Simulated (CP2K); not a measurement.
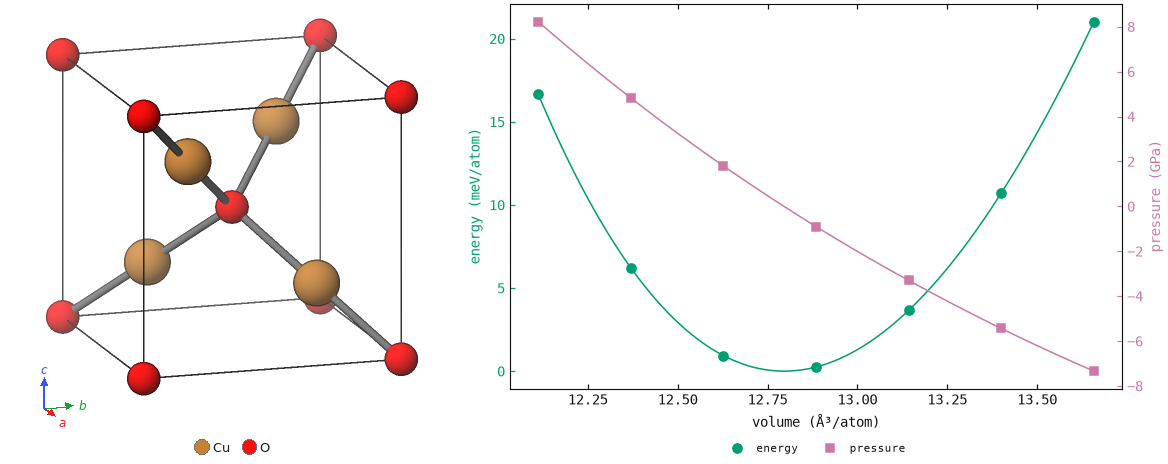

The plot gives the computed energy and pressure against volume for Cu₂O, space group Pn-3m (No. 224). The conventional cell is drawn beside the plot.

Structure:
```
CELL_PARAMETERS angstrom
4.26000 0.00000 0.00000
0.00000 4.26000 0.00000
0.00000 0.00000 4.26000
ATOMIC_POSITIONS crystal
Cu 0.75000 0.25000 0.75000
Cu 0.75000 0.75000 0.25000
Cu 0.25000 0.75000 0.75000
Cu 0.25000 0.25000 0.25000
O 0.50000 0.50000 0.50000
O 0.00000 0.00000 0.00000
```

Method: DFT in Gaussian orbitals with a plane-wave density, no spin polarisation; energies at scaled volumes of the given cell, shape and fractions fixed, counted from the fit's minimum, third-order Birch-Murnaghan fit (CP2K 2026.2). Level: PBEsol.

```json
{"setting": "k mesh", "value": "6×6×6"}
{"setting": "occupations", "value": "Fermi–Dirac"}
{"setting": "smearing width", "value": "0.01 eV"}
{"setting": "potentials", "value": "GTH PBE with UZH TZVP basis"}
{"setting": "density cutoff", "value": "8163 eV"}
{"setting": "program settings", "value": "ngrids 4, basis sets Cu TZVP-MOLOPT-PBE-GTH-q11, basis sets O TZVP-MOLOPT-PBE-GTH-q6, cutoff ry 600 Ry, rel cutoff ry 60 Ry"}
```

Question: What equilibrium volume and bulk modulus follow from the curve?

Answer: A third-order Birch–Murnaghan fit gives V0 = 12.80 Å³/atom, B0 = 131 GPa and B′ = 4.7.

Question: What does the pressure do across the range?

Answer: It falls from 8.23 GPa at volume 12.11 Å³/atom to −7.34 GPa at 13.66 Å³/atom, and changes sign near 12.80 Å³/atom.

Timing: the PBEsol equation of state behind this (6 atoms in its input) needed 21 min of wall time on 2 threads of Arm Neoverse N1. The host was shared with other jobs, which can slow a run.
